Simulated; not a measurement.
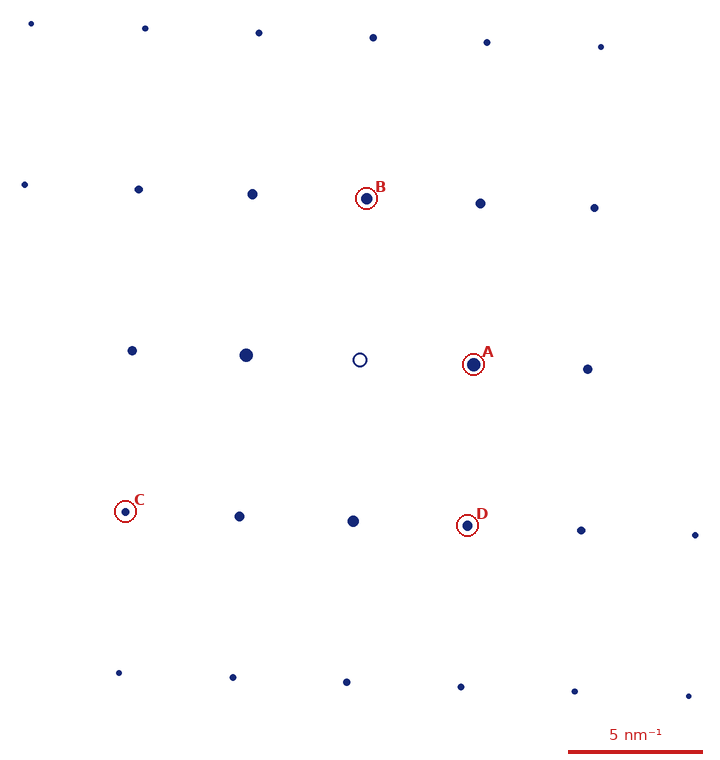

The pattern is a kinematic simulation for 300 kV electrons (no multiple scattering; isotropic B = 0.8 Å²). The zone axis points towards the electron source and the pattern is seen from the source side.

Crystal: Ta, space group Im-3m (No. 229), a = 3.307 Å. Structure: the end point of a relaxation with DFT, r2SCAN, plane waves (500 eV) with PAW, scalar-relativistic.

Spot A is indexed -1 1 0 and spot B 0 0 2.

What are the indices of the remaining marked spots?

Answer. C = −2A − B = 2 -2 -2 (d = 0.955 Å). D = A − B = -1 1 -2 (d = 1.350 Å).

Find the zone axis.

Answer. The cross product of A and B is parallel to [110]; every spot obeys hu + kv + lw = 0.

The r2SCAN relaxation behind this took 18 s of wall time on one thread (processor not recorded). The program was a development build.
